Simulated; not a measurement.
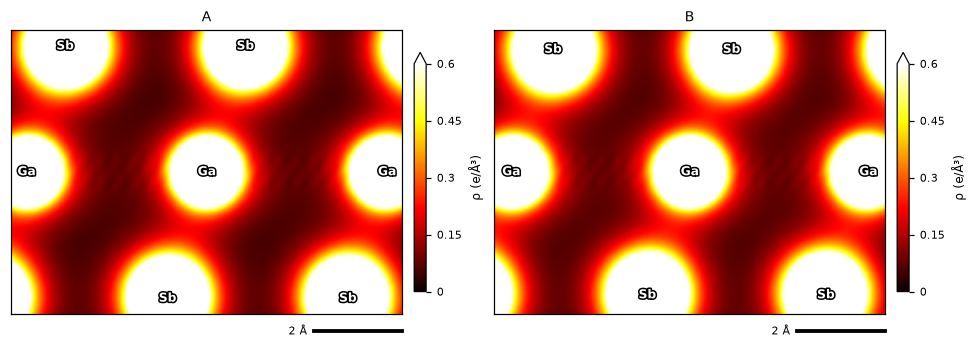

GaSb. The valence electron density of two cells that differ in size and shape, on the (110) plane of each (indices in the axes of the calculation cell), at one length scale and on one colour scale: A has 22.7 Å³ an atom and B 21.5.

Space group Immm; a point of a scan over the structure, not its minimum; a cell that goes back to a database of computed crystals (as listed there, or changed since), not necessarily the ambient phase; PAW files of the earlier set (soft_1).

Computed with DFT PBE, scalar-relativistic, plane waves, PAW.

Core electrons are frozen (PAW), and the valence fields are smoothed inside the atomic spheres.

The larger cell:

```yaml
crystal:
  lattice:
    - [-1.63392, 2.50279, 2.78075]
    - [1.63392, -2.50279, 2.78075]
    - [1.63392, 2.50279, -2.78075]
  atoms:
    - { symbol: Ga, position: [0.00000, 0.00000, 0.00000] }
    - { symbol: Sb, position: [0.50000, 0.50000, 0.00000] }
```

The smaller cell: a = 4.043 Å, b = 4.043 Å, c = 4.043 Å, α = 135.02°, β = 103.64°, γ = 93.25°.

### What does the compression do to the bonding and the properties?

From the larger cell to the smaller, one Ga–Sb contact goes from 2.99 to 2.94 Å, and the density at its midpoint from 0.23 to 0.24 e/Å³; the pressure goes from 3.5 to 8 GPa.

Of two timed runs behind this (PBE single point; inputs of 2 atoms), the shorter took 16 s of wall time and the longer 17 s, on 2 threads of Intel Xeon Platinum 8488C (Sapphire Rapids). Launch command: `dft run input.yaml --threads 2 --pin off --max-ram 4096MiB --backend cpu --events-out ev --progress --plain --runs-dir out`. The hosts were shared, and the program was a development build.
